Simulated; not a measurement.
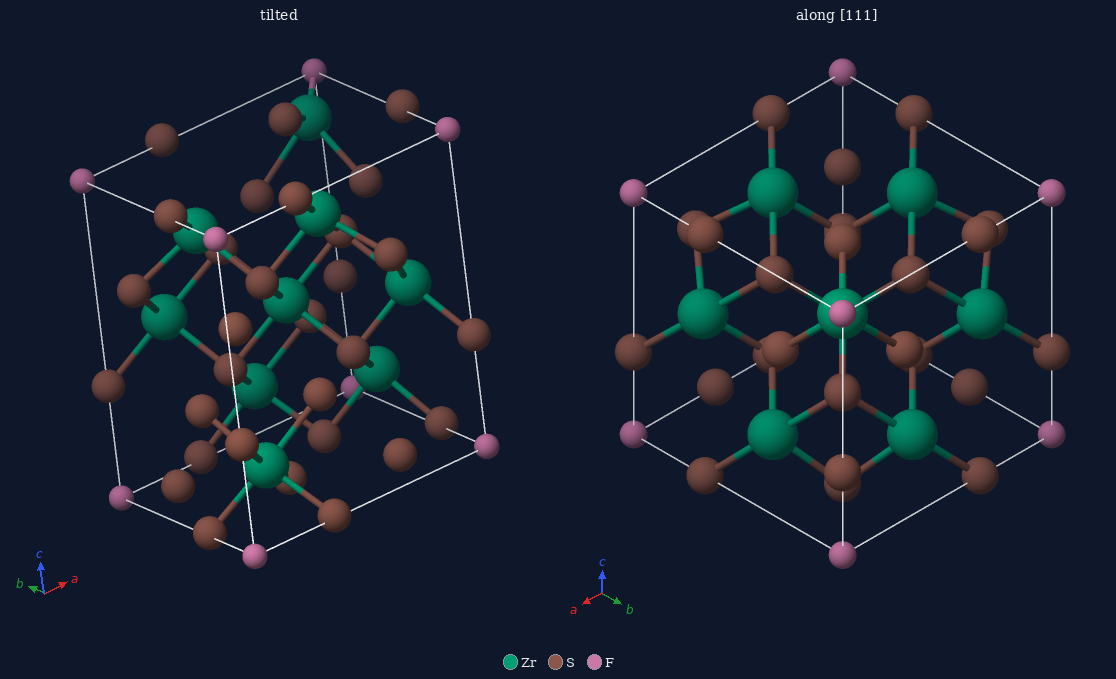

A ball-and-stick rendering, viewed slightly off an axis and along [111]. The frame is the simulation cell; atoms at its boundary are shown with their periodic copies. Cell: a = 9.296 Å, b = 9.296 Å, c = 9.296 Å, α = 72.98°, β = 72.98°, γ = 72.98°.

- The structure is one of Zr9S18F.
- Counting shared atoms by their share gives 9 Zr, 18 S, 1 F, or 28 atoms.
- S is linked to three Zr in a trigonal pyramidal arrangement at about 2.5 to 2.8 Å. About every F there is one Zr at about 1.9 Å. Not all metal-metal contacts are counted.
- The bonds build Zr9S18F layers parallel to (111).

The cell started as a structure listed in the Materials Project, repeated into a supercell with a point defect put in. The atoms were relaxed in a fixed cell with DFT PBE, scalar-relativistic, plane waves, PAW.

Run time: the PBE relaxation behind this (28 atoms in its input) needed 13 min on 4 threads of AMD EPYC 7R43 (Zen 3), with a peak memory of 2.4 GiB. The host was shared, and the program was a development build.
